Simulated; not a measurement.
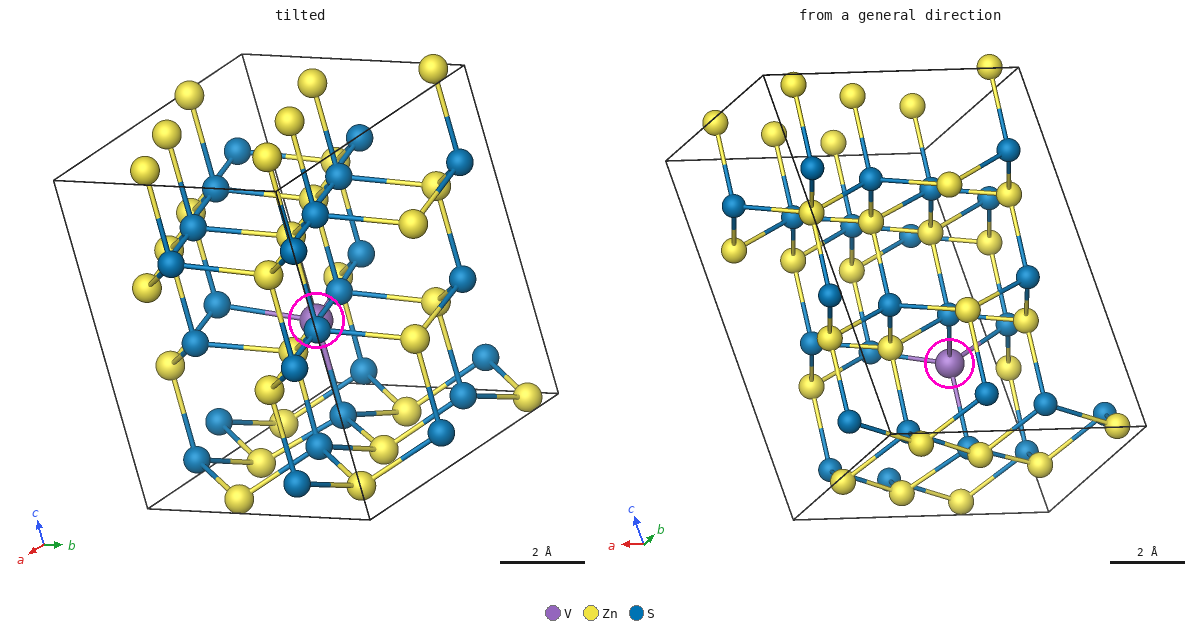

Shown here is a ball-and-stick view of the crystal, taken slightly off an axis and from a general direction. Thin lines show the supercell, with boundary atoms drawn in all their periodic places. The host is ZnS, in a cell of 42 sites, and the cell carries a charge of -1. A ring marks the defect's site.

### Identify the point defect.

Vanadium on a zinc site (a substitutional impurity). It is bonded to four S in a tetrahedral arrangement at about 2.4 Å.

Computational set-up: DFT PBE, scalar-relativistic, plane waves, PAW, a basis cut at 420 eV, the zone sampled with 2×2×2 points, Gaussian smearing of 0.01 eV, collinear spins.

### Does the defective cell carry a moment?

Yes, 3.7 μB in the cell.

The atoms were relaxed in the host's cell with DFT PBE, scalar-relativistic, plane waves, PAW.

Time and hardware: a run of the PBE relaxation behind this (42 atoms in its input) took 3.8 min of wall time on 4 threads of Arm Neoverse V1, with a peak memory of 4.2 GiB. The machine was shared, so the time is rough. The program was a development build.
